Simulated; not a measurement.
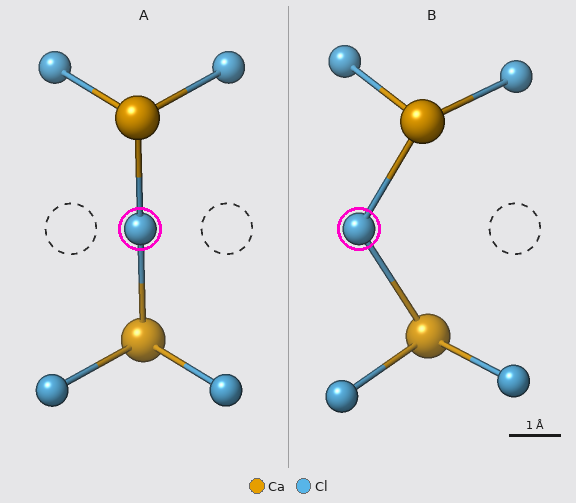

A vacancy jump of chlorine in CaCl₂ (Fm-3m phase), in a cell of charge +1 (on a uniform background) with 23 atoms, whose images lie 9.5 Å apart. One frame is the relaxed vacancy; in the other the neighbouring Cl atom (ringed) was set half-way along its jump of 3.37 Å and all atoms were relaxed in the symmetry of that start. Dashed circles mark empty sites. Style: ball-and-stick. Shown: the slice 3.8 Å thick through the jump, out to 4.1 Å from its middle, across the jump.

Method: DFT PBE, scalar-relativistic, plane waves, PAW. (plane-wave cutoff 420 eV; k-point mesh 4 × 4 × 4; occupations gaussian; smearing width 0.05 eV; no spin polarisation; atoms relaxed in a fixed cell; force threshold 0.02 eV/Å).

**Which frame is the half-way one, and how far apart are the two in energy?**

Frame A is the half-way start after relaxation. It lies 0.16 eV above the relaxed vacancy. The atom stays half-way, on the straight line. The symmetry of the start was kept and can hold it there, so for a path with one hump at the middle this is the barrier or an upper bound to it. There it has 2 Ca as nearest neighbours, the closest at 2.58 Å. The gap on the mesh is 4.86 eV with the relaxed vacancy and 4.80 eV half-way.

Limits of the set-up: the cell is charged, on a uniform background, and energies carry no finite-size correction.

Run times: of two of the runs behind this (PBE relaxation; inputs of 23 atoms), the shorter took 2.3 min of wall time and the longer 2.9 min, on 4 threads of Arm Neoverse V1. Launch command: `dft run input.yaml --threads 4 --pin off --max-ram 9216MiB --backend cpu --events-out ev --progress --plain --runs-dir out`. The hosts were shared, so the times are rough. The program was a development build.
